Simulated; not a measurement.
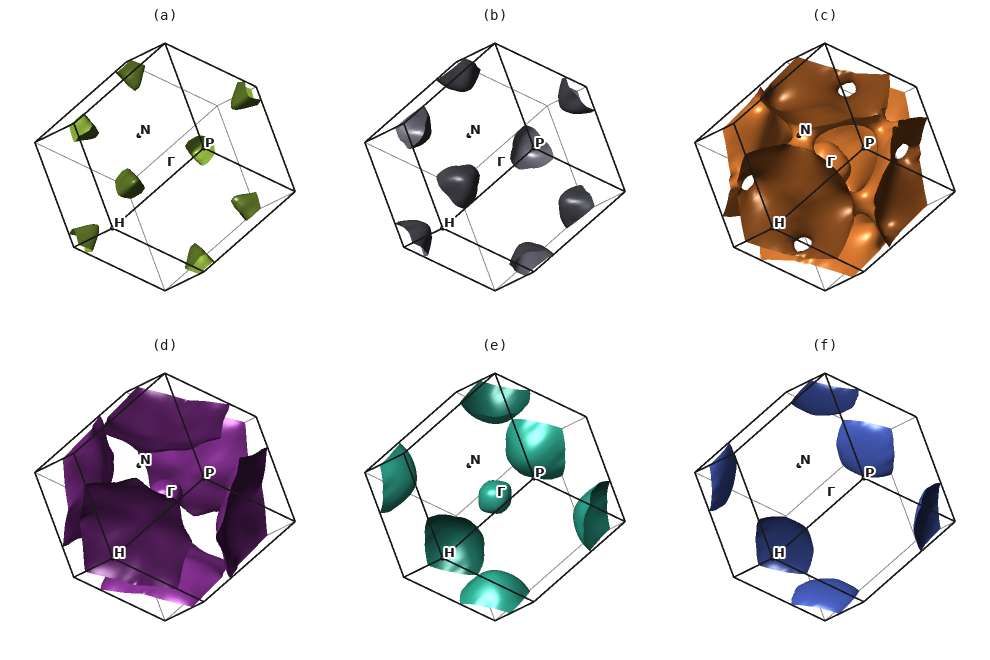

A computed Fermi surface in the first Brillouin zone. Each panel holds one band. The brighter face of a sheet looks towards empty states.

Which Bravais lattice has this zone?

Answer. Body-centred cubic.

What do the sheets look like?

Answer. Panel (a): two hole pockets centred at P (each 0.67 % of the zone).
Panel (b): two hole pockets centred at P (each 1.5 % of the zone).
Panel (c): one electron pocket centred at Γ (1.2 % of the zone) and a multiply connected open sheet, with filled and empty regions both running through the repeated zones in all directions (the band is filled at Γ and H and empty at P and N).
Panel (d): one electron pocket centred at H (37 % of the zone) and one electron pocket centred at Γ (0.44 % of the zone).
Panel (e): one electron pocket centred at H (8.9 % of the zone) and one electron pocket centred at Γ (0.37 % of the zone).
Panel (f): one electron pocket centred at H (5.5 % of the zone).
A pocket cut by a face of the zone is counted once with the part on the opposite face.
The shape of the surface of panel (c) and panel (d) changes its kind within 0.04 eV of this level, so small parts may appear, vanish, join or separate.

The surface was computed for Y4Sb3 (I-43d); other compounds with the same structure and electron count can look alike.

Method: DFT r2SCAN, scalar-relativistic, plane waves, PAW; levels and slopes on a dense k mesh at the converged density. No spin polarisation. Mesh 16×16×16, interpolated with the band slopes. Unrelaxed database geometry (residual pressure 4 GPa).

Spin-orbit coupling is left out; with Y and Sb it can split, shift or remove sheets. Necks and pockets thinner than about two mesh steps aren't resolved, so separate pockets may in truth be joined.

The run behind this (14 atoms in its input) took 11 min of wall time on 4 threads of Arm Neoverse N1, with a peak memory of 4.1 GiB. The command was `dft run input.yaml --threads 4 --pin off --max-ram 9216MiB --backend cpu --events-out ev --progress --plain --runs-dir out`. The host was shared, and the program was a development build.
